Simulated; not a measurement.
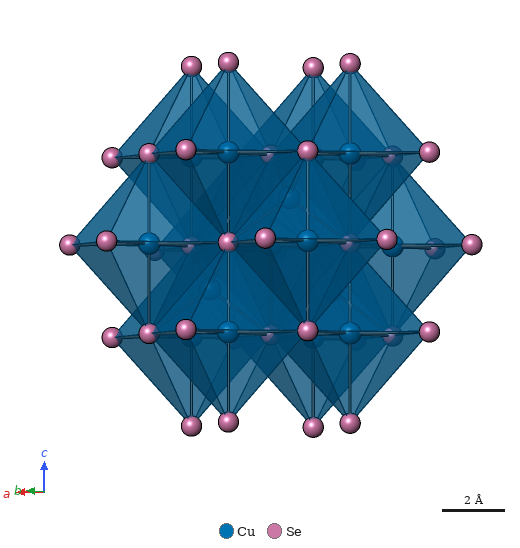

This is crystalline Cu$_{2}$Se (set up in F-43m). The picture is a polyhedral view of the conventional cell (4 times the calculation's cell), seen from a free direction. Lengths and directions refer to the drawn axes.

The calculation used DFT PBE, scalar-relativistic, plane waves, PAW. (plane-wave cutoff 420 eV; k-point mesh 12 × 12 × 12; occupations gaussian; smearing width 0.1 eV; no spin polarisation)

The variant: Every copper atom is replaced by gold and every selenium atom is replaced by sulfur, which gives Au2S. Cell and atoms are relaxed again (to zero pressure within 0.1 GPa, forces under 0.01 eV/Å).

The input:
```yaml
crystal:
  lattice:
    - [0.0, 3.155881318, 3.155881318]
    - [3.155881318, 0.0, 3.155881318]
    - [3.155881318, 3.155881318, 0.0]
  atoms:
    - { symbol: Au, position: [0.75, 0.75, 0.75] }
    - { symbol: Au, position: [0.5, 0.5, 0.5] }
    - { symbol: S, position: [0.0, 0.0, 0.0] }
basis:
  ecutwfc: 420
kpoints:
  mp_grid: { grid: [12, 12, 12] }
hamiltonian:
  xc: pbe
scf:
  occupations: { method: gaussian, width: 0.1 }
output:
  forces: true
  stress: true
  eigenvalues: true
relax:
  adjacent_minimum: "off"
  f_tol: 0.01
  max_steps: 60
  cell: { stress_tol: 0.1 }
```

Q: Predict the response.

A: The volume per atom goes from 16.28 to 21.03 Å³. The drawn cell changes as follows: a = b = c 5.803 → 6.320 Å (+8.9 %); the volume changes by +29.2 %. The space group stays F-43m (No. 216).

The changed structure in the same view:

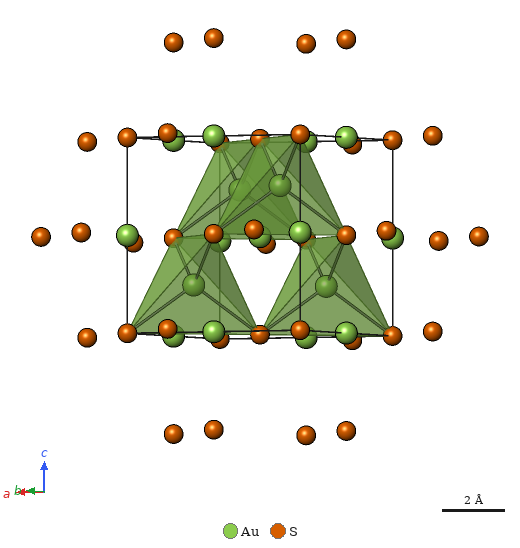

Of two of the runs behind this (PBE cell relaxation; inputs of 3 atoms), the shorter needed 11 s of wall time and the longer 30 s, on 1 to 2 threads of Arm Neoverse V1 (where recorded). Launch command of the longer: `dft run input.yaml --threads 2 --pin off --max-ram 5120MiB --backend cpu --events-out ev --progress --plain --runs-dir out`. Some hosts were shared, and the program was a development build.
